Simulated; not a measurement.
# W2N3: a failed or faulty run and its cure

System: W2N3 (10 atoms in the cell).
Method of the first run: DFT, PBEsol, plane waves, PAW, no spin polarisation.

The structure derives from a Materials Project entry. Some settings of this run were made unusual or wrong on purpose. Text and figures count atoms from 1; the logs count them from 0 in places.

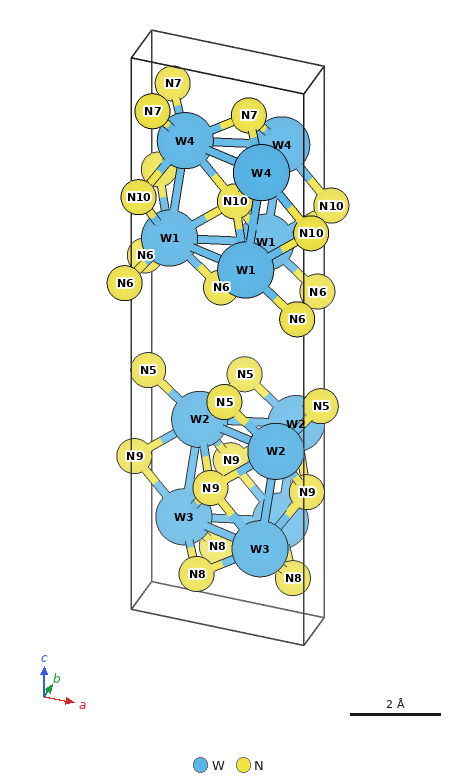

Fig. 1: The structure as given in the input (ball-and-stick view of the cell 2 times as large as that of the calculation, set on its symmetry axes, seen slightly off an axis; atoms are numbered from 1 in the order of the input). An atom can appear more than once, as a periodic image. Near neighbours in the periodic cell (some may lie outside the picture): W has 6 N at 1.60 to 1.77 Å and 7 W at 2.31 to 2.32 Å; N has 3 W at 1.60 Å; N has 6 W at 1.77 Å.

## Input file, the first run
```yaml
crystal:
  lattice:
    - [-1.15386459, -1.9985521, 0.0]
    - [1.15386459, -1.9985521, 0.0]
    - [-0.5769323, -0.99927605, 12.71551647]
  atoms:
    - { symbol: W, position: [0.0039784072, 0.3333333333, 0.6587098523] }
    - { symbol: W, position: [0.4960215928, 0.6666666667, 0.3412901477] }
    - { symbol: W, position: [0.5873117405, 0.6666666667, 0.1587098523] }
    - { symbol: W, position: [-0.0873117405, 0.3333333333, 0.8412901477] }
    - { symbol: "N", position: [0.1277425719, 0.3333333333, 0.4111815229] }
    - { symbol: "N", position: [0.3722574281, 0.6666666667, 0.5888184771] }
    - { symbol: "N", position: [0.2110759052, 0.6666666667, 0.9111815229] }
    - { symbol: "N", position: [0.2889240948, 0.3333333333, 0.0888184771] }
    - { symbol: "N", position: [0.2083333333, 0.3333333333, 0.25] }
    - { symbol: "N", position: [0.2916666667, 0.6666666667, 0.75] }
basis:
  ecutwfc: 420
kpoints:
  mp_grid: { grid: [15, 15, 3] }
hamiltonian:
  xc: pbesol
scf:
  occupations: { method: gaussian, width: 0.15 }
  max_iter: 75
output:
  forces: true
  eigenvalues: true
  stress: true
```

Command:
```bash
dft run input.yaml --threads 2 --pin off --max-ram 5120MiB --backend cpu --events-out ev --progress --plain --runs-dir out
```

Hardware: 2 threads of Intel Xeon @ 2.80GHz (Skylake/Cascade Lake), 24 GiB of memory available, shared host.

## Output, shortened to warnings, some set-up lines, iterations and results (the first run)
```
Warning: crystal.symmetry: narrowed to the stabiliser of the k-point mesh — unitary ops 4 → 2; excluded 2 operations that carry a point of the 15×15×3 mesh (shift [0, 0, 0]) off the mesh (the run samples exactly the mesh kpoints.mp_grid names, as under crystal.symmetry.detect: false, and its converged state has the mesh's symmetry, not the crystal's; ε∞, the Born charges and the force constants …
Basis set: ecut = 420 eV, 1131 PW (Γ), exchange–correlation on 32×32×180 points (8 copies of the dense FFT grid, shifted against one another)
Symmetry: 2 space group operations
k-points: 338 of 675
Initial density: superposition of atomic densities (neutral atoms: chi_scale 0, normalization atom), corrected by the library's trained network
[...]
SCF iter   1: F=—  HF=-43222.451536 eV  |F-HF|=—  |Δ(HF+E_count)|=         —  Δρ=1.26e-1  dr2=4.31e1  ethr=1.77e-3  ⟨swp⟩=7.4  Hψ=90142  notcnv=0  defer=928
SCF iter   2: F=—  HF=-43219.558525 eV  |F-HF|=—  |Δ(HF+E_count)|=    2.89e0  Δρ=1.22e-1  dr2=1.90e1  ethr=1.77e-3  ⟨swp⟩=7.8  Hψ=72161  notcnv=0  defer=1270
SCF iter   3: F=—  HF=-43215.597089 eV  |F-HF|=—  |Δ(HF+E_count)|=    3.96e0  Δρ=2.76e-2  dr2=4.55e-1  ethr=1.77e-3  ⟨swp⟩=5.8  Hψ=51218  notcnv=0  defer=1158
SCF iter   4: F=—  HF=-43215.480561 eV  |F-HF|=—  |Δ(HF+E_count)|=   1.17e-1  Δρ=7.94e-3  dr2=4.94e-2  ethr=5.29e-4  ⟨swp⟩=2.8  Hψ=38813  notcnv=0  defer=1173
SCF iter   5: F=—  HF=-43215.470967 eV  |F-HF|=—  |Δ(HF+E_count)|=   9.59e-3  Δρ=2.80e-3  dr2=1.82e-2  ethr=5.75e-5  ⟨swp⟩=2.2  Hψ=27252  notcnv=0  defer=1173
SCF iter   6: F=—  HF=-43215.469276 eV  |F-HF|=—  |Δ(HF+E_count)|=   1.69e-3  Δρ=1.40e-3  dr2=4.18e-3  ethr=2.12e-5  ⟨swp⟩=2.1  Hψ=23145  notcnv=0  defer=1173
SCF iter   7: F=—  HF=-43215.469259 eV  |F-HF|=—  |Δ(HF+E_count)|=   1.68e-5  Δρ=6.08e-4  dr2=6.47e-4  ethr=4.87e-6  ⟨swp⟩=2.1  Hψ=22810  notcnv=0  defer=1173
SCF iter   8: F=—  HF=-43215.469204 eV  |F-HF|=—  |Δ(HF+E_count)|=   5.58e-5  Δρ=1.28e-4  dr2=4.79e-5  ethr=7.52e-7  ⟨swp⟩=2.3  Hψ=25019  notcnv=0  defer=1173
SCF iter   9: F=—  HF=-43215.469239 eV  |F-HF|=—  |Δ(HF+E_count)|=   3.53e-5  Δρ=3.49e-5  dr2=1.69e-6  ethr=5.57e-8  ⟨swp⟩=2.4  Hψ=27232  notcnv=0  defer=1173
SCF iter  10: F=—  HF=-43215.469239 eV  |F-HF|=—  |Δ(HF+E_count)|=   2.21e-7  Δρ=1.12e-5  dr2=1.31e-7  ethr=1.97e-9  ⟨swp⟩=2.9  Hψ=35375  notcnv=0  defer=1173
SCF iter  11: F=-43215.469239 eV  HF=-43215.469239 eV  |F-HF|=1.54e-9  |Δ(HF+E_count)|=   1.71e-8  Δρ=1.89e-6  dr2=2.74e-9  ethr=1.16e-10  ⟨swp⟩=19.6  Hψ=110853  notcnv=0
SCF 1 converged in 11 iterations: F = -43215.469239 eV  dr2 = 2.74e-9
SCF converged after 11 iterations
Free energy (F): -43215.469239 eV
Harris-Foulkes:  -43215.469239 eV  (|F-HF|=1.54e-9)
Internal energy: -43215.434271 eV  (E = F + TS)
E sigma→0 (E₀):  -43215.451755 eV
Entropy (-TS):   -0.034968 eV (-3.497 meV/atom)
Fermi energy:    33.089214 eV
--- Per-component energies (eV) ---
  E_band       = 710.613203
  E_kinetic    = 3006.125687
  E_local      = -4899.637940  (includes V_loc(G=0)·N_el)
  E_nonlocal   = 364.482284
  E_hartree    = 2231.340479
  E_xc         = -1516.494354
  E_vxc        = -1536.471484  (∫ρ·V_xc dr)
  E_paw        = -34536.192355  (= ΣΔE_a)
  E_vpaw       = -686.564963  (= ΣTr[D̂ρ^β])
  E_aug_tail   = 0.000449  (compensation charges beyond the density's cutoff)
  E_ewald      = -7866.114283
  E_core_change = 1.055762  (= ΣΔE_core)
  E_smearing   = -0.034968  (= −TS)
  E_closure    = 0.000000  (closes the sum)
  Σ components = -43215.469239   (vs F -43215.469239, Δ=0.00e0)
--- Forces (eV/Å), atoms counted from 1 ---
  atom   1  W      0.03476971    -0.01838572     4.05520536
  atom   2  W     -0.03476971     0.01838572    -4.05520536
  atom   3  W      0.11624339    -0.06378026     4.46160756
  atom   4  W     -0.11624339     0.06378026    -4.46160756
  atom   5  N      0.01051211    -0.00719766    34.01766054
  atom   6  N     -0.01051211     0.00719766   -34.01766054
  atom   7  N      0.22728254    -0.12578582    34.40862363
  atom   8  N     -0.22728254     0.12578582   -34.40862363
  atom   9  N     -0.00052332     0.00208228    -0.06949268
  atom  10  N      0.00052332    -0.00208228     0.06949268
  max |Σ_I F_I| component: 0.00e0 eV/Å
--- Stress (GPa, compression-positive) ---
      896.414292       0.502271      -0.650660
        0.502271     897.051978       0.469539
       -0.650660       0.469539     741.741125
  P = ⅓ Tr σ = 845.0691 GPa (8450.691 kbar)
```

### What should be changed in this input?

This input holds a deliberate fault: a lattice far too small (`crystal.lattice`). The atoms are squeezed together and the pressure is enormous. The program still converged; that alone doesn't make its numbers results for the intended system. Warnings of the run: the k-point mesh lowers the symmetry that the run can use.

A run of the same system that converges differs from this input as follows (lines with − go, lines with + come):
```diff
-    - [-1.15386459, -1.9985521, 0.0]
-    - [1.15386459, -1.9985521, 0.0]
-    - [-0.5769323, -0.99927605, 12.71551647]
+    - [-1.4423307378, -2.4981901192, 0.0]
+    - [1.4423307378, -2.4981901192, 0.0]
+    - [-0.7211653689, -1.2490950596, 15.8943955927]
-  max_iter: 75
```

## Output, shortened to warnings, some set-up lines, iterations and results (the second run)
```
Warning: crystal.symmetry: narrowed to the stabiliser of the k-point mesh — unitary ops 4 → 2; excluded 2 operations that carry a point of the 15×15×3 mesh (shift [0, 0, 0]) off the mesh (the run samples exactly the mesh kpoints.mp_grid names, as under crystal.symmetry.detect: false, and its converged state has the mesh's symmetry, not the crystal's; ε∞, the Born charges and the force constants …
Basis set: ecut = 420 eV, 2233 PW (Γ), exchange–correlation on 40×40×216 points (8 copies of the dense FFT grid, shifted against one another)
Symmetry: 2 space group operations
k-points: 338 of 675
Initial density: superposition of atomic densities (neutral atoms: chi_scale 0, normalization atom), corrected by the library's trained network
[...]
SCF iter   1: F=—  HF=-43299.679796 eV  |F-HF|=—  |Δ(HF+E_count)|=         —  Δρ=1.70e-2  dr2=3.35e-1  ethr=1.77e-3  ⟨swp⟩=7.1  Hψ=77490  notcnv=0
SCF iter   2: F=—  HF=-43299.667577 eV  |F-HF|=—  |Δ(HF+E_count)|=   1.22e-2  Δρ=1.41e-2  dr2=2.67e-1  ethr=3.90e-4  ⟨swp⟩=2.1  Hψ=32600  notcnv=0  defer=642
SCF iter   3: F=—  HF=-43299.617074 eV  |F-HF|=—  |Δ(HF+E_count)|=   5.05e-2  Δρ=2.78e-3  dr2=9.27e-3  ethr=3.11e-4  ⟨swp⟩=2.0  Hψ=28786  notcnv=0  defer=642
SCF iter   4: F=—  HF=-43299.616011 eV  |F-HF|=—  |Δ(HF+E_count)|=   1.06e-3  Δρ=4.81e-4  dr2=3.42e-4  ethr=1.08e-5  ⟨swp⟩=2.0  Hψ=27865  notcnv=0  defer=467
SCF iter   5: F=—  HF=-43299.616009 eV  |F-HF|=—  |Δ(HF+E_count)|=   2.34e-6  Δρ=1.17e-4  dr2=8.58e-6  ethr=3.98e-7  ⟨swp⟩=2.0  Hψ=26034  notcnv=0  defer=467
SCF iter   6: F=—  HF=-43299.615999 eV  |F-HF|=—  |Δ(HF+E_count)|=   1.01e-5  Δρ=2.81e-5  dr2=7.46e-7  ethr=9.97e-9  ⟨swp⟩=2.0  Hψ=26649  notcnv=0  defer=427
SCF iter   7: F=-43299.615999 eV  HF=-43299.615999 eV  |F-HF|=1.56e-8  |Δ(HF+E_count)|=   2.77e-7  Δρ=4.98e-6  dr2=2.92e-8  ethr=1.16e-10  ⟨swp⟩=14.3  Hψ=95026  notcnv=0
SCF 1 converged in 7 iterations: F = -43299.615999 eV  dr2 = 2.92e-8
SCF converged after 7 iterations
Free energy (F): -43299.615999 eV
Harris-Foulkes:  -43299.615999 eV  (|F-HF|=1.56e-8)
Internal energy: -43299.569721 eV  (E = F + TS)
E sigma→0 (E₀):  -43299.592860 eV
Entropy (-TS):   -0.046278 eV (-4.628 meV/atom)
Fermi energy:    15.035139 eV
--- Per-component energies (eV) ---
  E_band       = -606.818248
  E_kinetic    = 2583.022195
  E_local      = -6517.667709  (includes V_loc(G=0)·N_el)
  E_nonlocal   = 283.539117
  E_hartree    = 2537.041017
  E_xc         = -1417.749220
  E_vxc        = -1409.893495  (∫ρ·V_xc dr)
  E_paw        = -34475.919692  (= ΣΔE_a)
  E_vpaw       = -619.903507  (= ΣTr[D̂ρ^β])
  E_aug_tail   = 0.000235  (compensation charges beyond the density's cutoff)
  E_ewald      = -6292.891427
  E_core_change = 1.055762  (= ΣΔE_core)
  E_smearing   = -0.046278  (= −TS)
  E_closure    = 0.000000  (closes the sum)
  Σ components = -43299.615999   (vs F -43299.615999, Δ=0.00e0)
--- Forces (eV/Å), atoms counted from 1 ---
  atom   1  W      0.00994170    -0.00586304    -0.02286226
  atom   2  W     -0.00994170     0.00586304     0.02286226
  atom   3  W      0.03027233    -0.01730587     0.05984782
  atom   4  W     -0.03027233     0.01730587    -0.05984782
  atom   5  N      0.00859209    -0.00502766    -0.00033579
  atom   6  N     -0.00859209     0.00502766     0.00033579
  atom   7  N      0.04506916    -0.02583776     0.07622025
  atom   8  N     -0.04506916     0.02583776    -0.07622025
  atom   9  N      0.00356622    -0.00203721    -0.03404325
  atom  10  N     -0.00356622     0.00203721     0.03404325
  max |Σ_I F_I| component: 0.00e0 eV/Å
--- Stress (GPa, compression-positive) ---
       -0.115439       0.053010       0.083749
        0.053010      -0.053802      -0.048579
        0.083749      -0.048579       0.050546
  P = ⅓ Tr σ = -0.0396 GPa (-0.396 kbar)
```

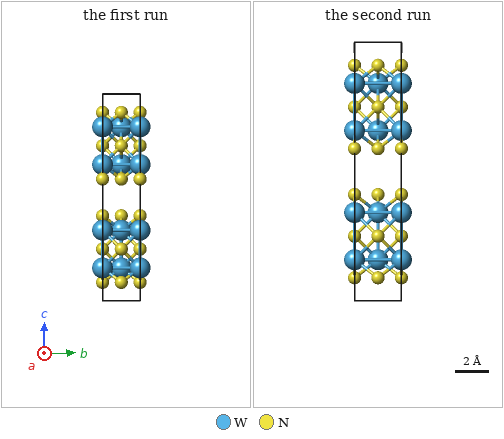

Fig. 2: The two input geometries at one scale (ball-and-stick view of the cell 2 times as large as that of the calculation, set on its symmetry axes, along the a axis). The atoms keep their places relative to the cell (all moves are under 0.005 Å). The volume changes by +95.3 %, with a 3.997 → 4.996 Å (+25.0 %), b 2.308 → 2.885 Å (+25.0 %), c 12.872 → 16.090 Å (+25.0 %). Among the contacts that change: W–W 2.322 → 2.902 Å, W–W 2.308 → 2.885 Å, N–W 1.767 → 2.209 Å, N–W 1.602 → 2.002 Å.

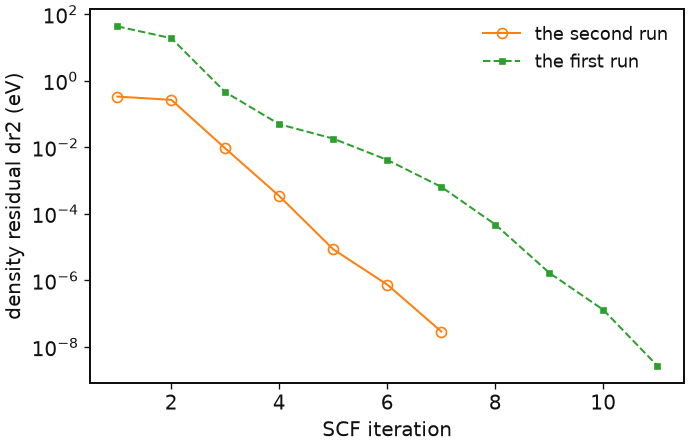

Fig. 3: Convergence of the two runs: density residual dr2 against the SCF iteration. The second run takes 7 iterations in all, and the first run takes 11.

## The two runs side by side

| quantity | the first run | the second run |
| --- | --- | --- |
| outcome | converged | converged |
| free energy per atom (eV) | −4321.5469 | −4329.9616 |
| energy per atom, smearing taken to zero (eV) | −4321.5452 | −4329.9593 |
| gap on the mesh (eV) | 0.00 | 0.00 |
| pressure (GPa) | 845.07 | −0.04 |
| volume per atom (Å³) | 5.86 | 11.45 |
| largest force (eV/Å) | 34.410 | 0.092 |
| SCF iterations | 11 | 7 |
| irreducible k-points | 338 | 338 |
| plane waves at Γ | 1131 | 2233 |
| wall time (shared host) | 34 s | 41 s |

With the same functional and potentials, the second run lies 8414.7 meV per atom lower. The pressure goes from 845.07 to −0.04 GPa. The largest force goes from 34.410 to 0.092 eV/Å. The volume per atom goes from 5.86 to 11.45 Å³. The SCF takes 7 iterations against 11. The plane waves at Γ go from 1131 to 2233.

Notes on the second run: The program warns: the k-point mesh lowers the symmetry that the run can use. Spin–orbit coupling is left out, which matters for W.
